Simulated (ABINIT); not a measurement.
**Run report: SiC, dielectric calculation (part 1 of 2)**

The run: dielectric calculation of SiC (F-43m, 2 atoms in the cell). Method and program: Kohn-Sham DFT of a periodic cell, PBE, PseudoDojo NC SR PBE v0.4.1 standard, no spin polarisation (ABINIT 10.8.3).

The structure derives from an entry of the Crystallography Open Database.

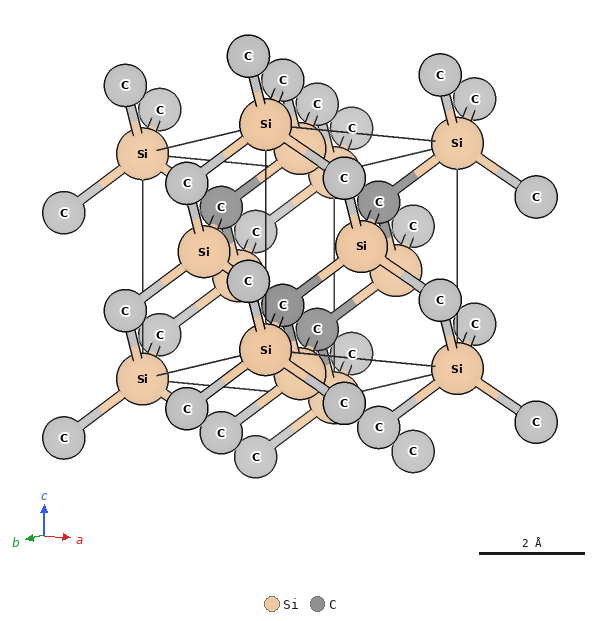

Fig. 1: The structure as given in the input (ball-and-stick view of the cell 4 times as large as that of the calculation, set on its symmetry axes, seen at an oblique angle; neighbours outside the cell are drawn fainter). An atom can appear more than once, as a periodic image.

### Key numbers

```csv
quantity,value
outcome,converged
space group (tolerance 0.01 Å),F-43m (216)
electrons treated,8
free energy,−279.4258 eV
Fermi energy,6.635 eV
pressure,1.71 GPa
largest force (length of the vector),under 0.001 eV/Å
"ε∞ (xx, yy, zz)","7.05, 7.05, 7.05"
Born charges (mean of the diagonal),Si1 (2.71 e); C2 (−2.71 e)
hardware,"4 threads of Arm Neoverse V2, 24 GiB of memory available, shared host"
wall time,15 s (CPU time 59 s)
peak memory,0.28 GiB
```

### Remarks

Points of doubt noted for this run: cutoff too low for stress. The k-point mesh may be coarse for a cell of this size, so the results may not be converged.

### The input
```
# Datasets
ndtset 3

# Pseudopotentials
pp_dirpath "./"
pseudos "Si.upf, C.upf"

# Structure
acell 3*1.0 Angstrom
rprim
     0.0000000000     2.1790000000     2.1790000000
     2.1790000000     0.0000000000     2.1790000000
     2.1790000000     2.1790000000     0.0000000000
ntypat 2
znucl 14 6
natom 2
typat 1 2
xred
            0.0            0.0            0.0
            3/4            3/4            3/4

# Plane-wave basis
ecut 31.0

# k points
ngkpt 4 4 4
nshiftk 4
shiftk
     0.5000000000     0.5000000000     0.5000000000
     0.5000000000     0.0000000000     0.0000000000
     0.0000000000     0.5000000000     0.0000000000
     0.0000000000     0.0000000000     0.5000000000

# Exchange and correlation
ixc 11

# Bands and occupations
nband 4
occopt 1

# SCF cycle
nstep 80
diemac 6.0

# Output
prteig 0
prtebands 0
prtwf 0
prtden 0
prtpot 0

# Dataset 1: ground state
kptopt1 1
tolvrs1 1.0e-15
prtwf1 1

# Dataset 2: derivatives of the wave functions by k
iscf2 -3
rfelfd2 2
rfdir2 1 1 1
getwfk2 1
kptopt2 2
nqpt2 1
qpt2 0.0 0.0 0.0
tolwfr2 1.0e-18
prtwf2 1

# Dataset 3: response at q = 0 to electric field
rfelfd3 3
rfdir3 1 1 1
getwfk3 1
getddk3 2
kptopt3 2
nqpt3 1
qpt3 0.0 0.0 0.0
tolvrs3 1.0e-9
```

### File mrgddb.in
```
merged_DDB
SiC
2
runo_DS1_DDB
runo_DS3_DDB
```

### File anaddb.abi
```
ddb_filepath "merged_DDB"
output_file "anaddb.abo"
outdata_prefix "ana"
asr 2
chneut 1
dipdip 1
dieflag 2
enunit 0
```

Run as:
```bash
mpirun --bind-to none -np 4 abinit run.abi > log 2>&1
mrgddb < mrgddb.in > mrgddb.log 2>&1
anaddb anaddb.abi > anaddb.log 2>&1
```

### Log
```
.Version 10.8.3 of ABINIT
 DATASET    1 : space group F-4 3 m (#216); Bravais cF (face-center cubic)
================================================================================
 Values of the parameters that define the memory need for DATASET  1.
     intxc =       0    ionmov =       0      iscf =       7    lmnmax =       6
     lnmax =       6     mgfft =      30  mpssoang =       3    mqgrid =    3001
     natom =       2  nloc_mem =       1    nspden =       1   nspinor =       1
    nsppol =       1      nsym =      24    n1xccc =    2501    ntypat =       2
    occopt =       1   xclevel =       2
       mpw =        1167          nfft =       27000          nkpt =          10
================================================================================
================================================================================

 DATASET    2 : space group F-4 3 m (#216); Bravais cF (face-center cubic)
================================================================================
 Values of the parameters that define the memory need for DATASET  2 (RF).
     intxc =       0      iscf =      -3    lmnmax =       6     lnmax =       6
     mgfft =      30  mpssoang =       3    mqgrid =    3001     natom =       2
  nloc_mem =       1    nspden =       1   nspinor =       1    nsppol =       1
      nsym =      24    n1xccc =    2501    ntypat =       2    occopt =       1
   xclevel =       2
      nfft =       27000          nkpt =         128
================================================================================
================================================================================

 DATASET    3 : space group F-4 3 m (#216); Bravais cF (face-center cubic)
================================================================================
 Values of the parameters that define the memory need for DATASET  3 (RF).
     intxc =       0      iscf =       7    lmnmax =       6     lnmax =       6
     mgfft =      30  mpssoang =       3    mqgrid =    3001     natom =       2
  nloc_mem =       1    nspden =       1   nspinor =       1    nsppol =       1
      nsym =      24    n1xccc =    2501    ntypat =       2    occopt =       1
   xclevel =       2
      nfft =       27000          nkpt =         128
================================================================================
================================================================================

--------------------------------------------------------------------------------
------------- Echo of variables that govern the present computation ------------
--------------------------------------------------------------------------------
 -outvars: echo values of preprocessed input variables --------
            acell      1.8897261259E+00  1.8897261259E+00  1.8897261259E+00 Bohr
              amu      2.80855000E+01  1.20110000E+01
           diemac      6.00000000E+00
             ecut      3.10000000E+01 Hartree
           getddk1          0
           getddk2          0
           getddk3          2
           getwfk1          0
           getwfk2          1
           getwfk3          1
             iscf1          7
             iscf2         -3
             iscf3          7
              ixc          11
           jdtset        1    2    3
                       outvar_i_n : Printing only first  50 k-points.
           kptopt1          1
           kptopt2          2
           kptopt3          2
         kptrlatt        4   -4    4     -4    4    4     -4   -4    4
          kptrlen      3.29417058E+01
            natom           2
            nband1          4
            nband2          4
            nband3          4
           ndtset           3
            ngfft          30      30      30
             nkpt1         10
             nkpt2        128
             nkpt3        128
             nqpt1          0
             nqpt2          1
             nqpt3          1
            nstep          80
             nsym          24
           ntypat           2
        optdriver1          0
        optdriver2          1
        optdriver3          1
           prtden           0
        prtebands           0
           prteig           0
            prtwf1          1
            prtwf2          1
            prtwf3          0
           rfelfd1          0
           rfelfd2          2
           rfelfd3          3
            rprim      0.0000000000E+00  2.1790000000E+00  2.1790000000E+00
                       2.1790000000E+00  0.0000000000E+00  2.1790000000E+00
                       2.1790000000E+00  2.1790000000E+00  0.0000000000E+00
           shiftk      5.00000000E-01  5.00000000E-01  5.00000000E-01
          spgroup         216
           tolvrs1     1.00000000E-15
           tolvrs2     0.00000000E+00
           tolvrs3     1.00000000E-09
           tolwfr1     0.00000000E+00
           tolwfr2     1.00000000E-18
           tolwfr3     0.00000000E+00
            typat      1  2
                       outvars : Printing only first  50 k-points.
           xangst      0.0000000000E+00  0.0000000000E+00  0.0000000000E+00
                       3.2685000000E+00  3.2685000000E+00  3.2685000000E+00
            xcart      0.0000000000E+00  0.0000000000E+00  0.0000000000E+00
                       6.1765698425E+00  6.1765698425E+00  6.1765698425E+00
             xred      0.0000000000E+00  0.0000000000E+00  0.0000000000E+00
                       7.5000000000E-01  7.5000000000E-01  7.5000000000E-01
            znucl       14.00000    6.00000

================================================================================

 chkinp: Checking input parameters for consistency, jdtset=   1.

 chkinp: Checking input parameters for consistency, jdtset=   2.

 chkinp: Checking input parameters for consistency, jdtset=   3.

================================================================================
== DATASET  1 ==================================================================

--- !DatasetInfo
iteration_state: {dtset: 1, }
dimensions: {natom: 2, nkpt: 10, mband: 4, nsppol: 1, nspinor: 1, nspden: 1, mpw: 1167, }
cutoff_energies: {ecut:  31.0, pawecutdg:  -1.0, }
electrons: {nelect:   8.00000000E+00, charge:   0.00000000E+00, occopt:   1.00000000E+00, tsmear:   1.00000000E-02, }
meta: {optdriver: 0, ionmov: 0, optcell: 0, iscf: 7, paral_kgb: 0, }
...

 Exchange-correlation functional for the present dataset will be:
  GGA: Perdew-Burke-Ernzerhof functional - ixc=11
  J.P.Perdew, K.Burke, M.Ernzerhof, PRL 77, 3865 (1996)

 Real(R)+Recip(G) space primitive vectors, cartesian coordinates (Bohr,Bohr^-1):
 R(1)=  0.0000000  4.1177132  4.1177132  G(1)= -0.1214266  0.1214266  0.1214266
 R(2)=  4.1177132  0.0000000  4.1177132  G(2)=  0.1214266 -0.1214266  0.1214266
 R(3)=  4.1177132  4.1177132  0.0000000  G(3)=  0.1214266  0.1214266 -0.1214266
 Unit cell volume ucvol=  1.3963629E+02 bohr^3
 Angles (23,13,12)=  6.00000000E+01  6.00000000E+01  6.00000000E+01 degrees

 getcut: wavevector=  0.0000  0.0000  0.0000  ngfft=  30  30  30
         ecut(hartree)=     31.000   => boxcut(ratio)=   2.05772

--- Pseudopotential description ------------------------------------------------
- pspini: atom type   1  psp file is ./Si.upf
  14.00000   4.00000  171031                  znucl, zion, pspdat
12 -101130 2 -1 1510                          pspcod,pspxc,lmax,lloc,mmax
     nproj     2     2     2

- pspini: atom type   2  psp file is ./C.upf
   6.00000   4.00000  171031                  znucl, zion, pspdat
12 -101130 1 -1 1248                          pspcod,pspxc,lmax,lloc,mmax
     nproj     2     2     0

   1.09253459E+02                                ecore*ucvol(ha*bohr**3)
--------------------------------------------------------------------------------

================================================================================

--- !BeginCycle
iteration_state: {dtset: 1, }
solver: {iscf: 7, nstep: 80, nline: 4, wfoptalg: 0, }
tolerances: {tolvrs: 1.00E-15, }
...

     iter   Etot(hartree)      deltaE(h)  residm     vres2
 ETOT  1  -10.184357840586    -1.018E+01 4.153E-02 2.623E+02
 ETOT  2  -10.228513715837    -4.416E-02 1.205E-05 1.302E+02
 ETOT  3  -10.268657569299    -4.014E-02 5.819E-04 1.888E-01
 ETOT  4  -10.268706438882    -4.887E-05 6.932E-07 8.418E-03
 ETOT  5  -10.268708015059    -1.576E-06 1.889E-08 6.313E-05
 ETOT  6  -10.268708022817    -7.758E-09 8.148E-11 4.863E-07
 ETOT  7  -10.268708022913    -9.542E-11 8.850E-13 4.721E-09
 ETOT  8  -10.268708022914    -9.539E-13 2.993E-14 1.361E-10
 ETOT  9  -10.268708022914    -8.882E-14 4.415E-16 7.971E-13
 ETOT 10  -10.268708022914     1.421E-14 1.965E-18 6.624E-14
 ETOT 11  -10.268708022914     1.243E-14 2.625E-19 2.779E-16

 At SCF step   11       vres2   =  2.78E-16 < tolvrs=  1.00E-15 =>converged.

 Cartesian components of stress tensor (hartree/bohr^3)
  sigma(1 1)= -5.81598298E-05  sigma(3 2)=  0.00000000E+00
  sigma(2 2)= -5.81598298E-05  sigma(3 1)=  0.00000000E+00
  sigma(3 3)= -5.81598298E-05  sigma(2 1)=  0.00000000E+00

--- !ResultsGS
iteration_state: {dtset: 1, }
comment   : Summary of ground state results
lattice_vectors:
- [  0.0000000,   4.1177132,   4.1177132, ]
- [  4.1177132,   0.0000000,   4.1177132, ]
- [  4.1177132,   4.1177132,   0.0000000, ]
lattice_lengths: [   5.82333,    5.82333,    5.82333, ]
lattice_angles: [ 60.000,  60.000,  60.000, ] # degrees, (23, 13, 12)
lattice_volume:   1.3963629E+02
convergence: {deltae:  1.243E-14, res2:  2.779E-16, residm:  2.625E-19, diffor: null, }
etotal    :  -1.02687080E+01
entropy   :   0.00000000E+00
fermie    :   2.43836487E-01
cartesian_stress_tensor: # hartree/bohr^3
- [ -5.81598298E-05,   0.00000000E+00,   0.00000000E+00, ]
- [  0.00000000E+00,  -5.81598298E-05,   0.00000000E+00, ]
- [  0.00000000E+00,   0.00000000E+00,  -5.81598298E-05, ]
pressure_GPa:   1.7111E+00
xred      :
- [  0.0000E+00,   0.0000E+00,   0.0000E+00, Si]
- [  7.5000E-01,   7.5000E-01,   7.5000E-01,  C]
cartesian_forces: # hartree/bohr
- [  2.04349255E-30,   2.04349255E-30,  -6.13047766E-30, ]
- [ -2.04349255E-30,  -2.04349255E-30,   6.13047766E-30, ]
force_length_stats: {min:   6.77749806E-30, max:   6.77749806E-30, mean:   6.77749806E-30, }
...

 Integrated electronic density in atomic spheres:
 ------------------------------------------------
 Atom  Sphere_radius  Integrated_density
    1        2.00000          1.95964674
    2        2.00000          4.25789135
================================================================================

 ----iterations are completed or convergence reached----

 Mean square residual over all n,k,spin=   10.707E-20; max=  26.252E-20
 reduced coordinates (array xred) for    2 atoms
       0.000000000000      0.000000000000      0.000000000000
       0.750000000000      0.750000000000      0.750000000000
 rms dE/dt=  2.3800E-29; max dE/dt=  3.3658E-29; dE/dt below (all hartree)
    1       0.000000000000      0.000000000000      0.000000000000
    2      -0.000000000000     -0.000000000000      0.000000000000

 cartesian coordinates (angstrom) at end:
    1      0.00000000000000     0.00000000000000     0.00000000000000
    2      3.26850000000000     3.26850000000000     3.26850000000000

 cartesian forces (hartree/bohr) at end:
    1      0.00000000000000     0.00000000000000    -0.00000000000000
    2     -0.00000000000000    -0.00000000000000     0.00000000000000
 frms,max,avg= 3.9129903E-30 6.1304777E-30   0.000E+00  0.000E+00  0.000E+00 h/b

 cartesian forces (eV/Angstrom) at end:
    1      0.00000000000000     0.00000000000000    -0.00000000000000
    2     -0.00000000000000    -0.00000000000000     0.00000000000000
 frms,max,avg= 2.0121405E-28 3.1524184E-28   0.000E+00  0.000E+00  0.000E+00 e/A
 length scales=  1.889726125908  1.889726125908  1.889726125908 bohr
              =  1.000000000000  1.000000000000  1.000000000000 angstroms
 Fermi (or HOMO) energy (hartree) =   0.24384   Average Vxc (hartree)=  -0.41497
 Eigenvalues (hartree) for nkpt=  10  k points:
 kpt#   1, nband=  4, wtk=  0.09375, kpt= -0.1250 -0.2500  0.0000 (reduced coord)
  -0.27465    0.12939    0.20560    0.21482
 prteigrs : prtvol=0 or 1, do not print more k-points.

--- !EnergyTerms
iteration_state     : {dtset: 1, }
comment             : Components of total free energy in Hartree
kinetic             :  5.88400621946482E+00
hartree             :  1.16612193088280E+00
xc                  : -3.77848542042730E+00
Ewald energy        : -1.04656108775139E+01
psp_core            :  7.82414532507906E-01
local_psp           : -4.12242460440002E+00
non_local_psp       :  2.65270196571914E-01
total_energy        : -1.02687080229138E+01
total_energy_eV     : -2.79425780258710E+02
band_energy         :  2.75575809559609E-01
...

 Cartesian components of stress tensor (hartree/bohr^3)
  sigma(1 1)= -5.81598298E-05  sigma(3 2)=  0.00000000E+00
  sigma(2 2)= -5.81598298E-05  sigma(3 1)=  0.00000000E+00
  sigma(3 3)= -5.81598298E-05  sigma(2 1)=  0.00000000E+00

-Cartesian components of stress tensor (GPa)         [Pressure=  1.7111E+00 GPa]
- sigma(1 1)= -1.71112127E+00  sigma(3 2)=  0.00000000E+00
- sigma(2 2)= -1.71112127E+00  sigma(3 1)=  0.00000000E+00
- sigma(3 3)= -1.71112127E+00  sigma(2 1)=  0.00000000E+00

================================================================================
== DATASET  2 ==================================================================
```
